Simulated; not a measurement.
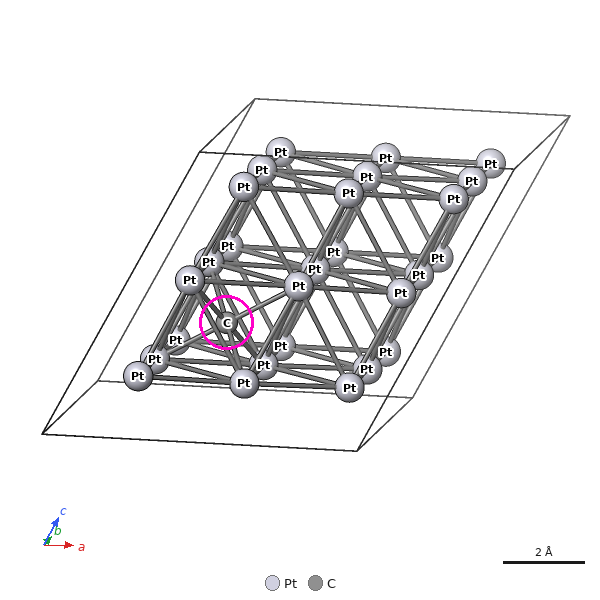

Drawn in the ball-and-stick manner and seen from a general direction. One supercell is framed, with atoms on its boundary repeated. The host is Pt, in a cell of 27 sites, and the cell is neutral. A ring marks the defect's site.

What imperfection does the supercell contain?

Answer. An interstitial carbon atom. It is bonded to six Pt in an octahedral arrangement at about 2.1 Å.

The atoms were relaxed in the host's cell with DFT PBE, scalar-relativistic, plane waves, PAW.

The PBE relaxation behind this (28 atoms in its input) took 98 s on 4 threads of Intel Xeon Platinum 8259CL (Skylake/Cascade Lake), with a peak memory of 2.7 GiB. The machine was shared, and the program was a development build.
